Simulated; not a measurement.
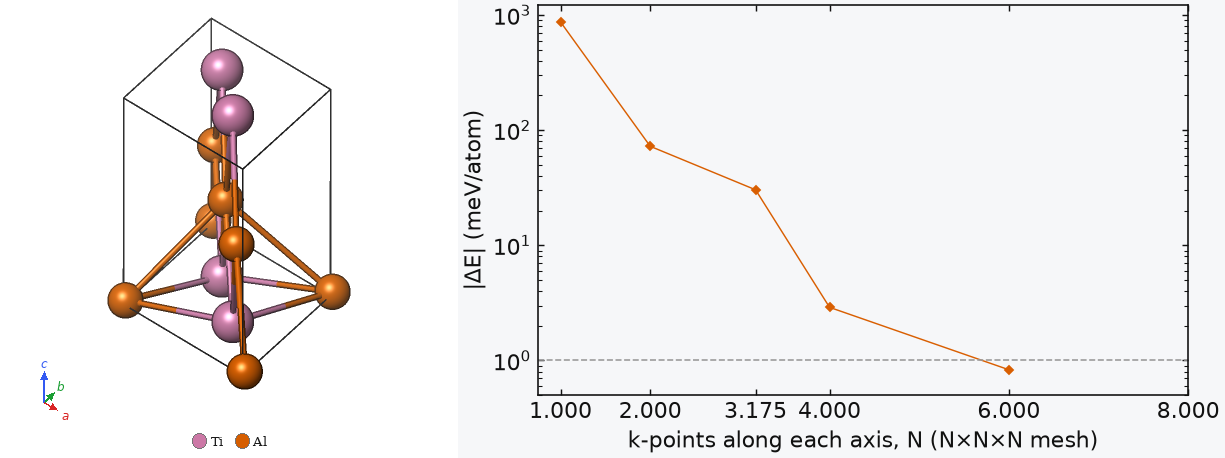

Beside the plot: the structure.

Scan of the k-point mesh.
The run: TiAl2 (P1, 6 atoms in the cell), by DFT PBEsol, scalar-relativistic, plane waves, PAW; cutoff 420 eV, Gaussian smearing of 0.1 eV.
ΔE is the free energy less its value at the densest setting, 8×8×8.
Dashed lines or grey bands mark the tolerance: 1 meV/atom.
The atoms sit off their equilibrium sites.

> What is enough for the free energy to 1 meV/atom?

The free energy is within 1 meV/atom of the densest setting's value from 6×6×6 on. It is off by 870 meV/atom at 1×1×1, 30 meV/atom at 4×4×2 and 2.9 meV/atom at 4×4×4 (always above it). The system is metallic at this level, and the Fermi surface makes the k-point sum converge slowly and unevenly.

Time and hardware: 6 timed runs behind this (PBEsol single point; inputs of 6 atoms) took 0.64 to 26 s of wall time each (median 3 s), on one thread of Intel Xeon 6975P-C (Granite Rapids). The hosts were shared, and the program was a development build.
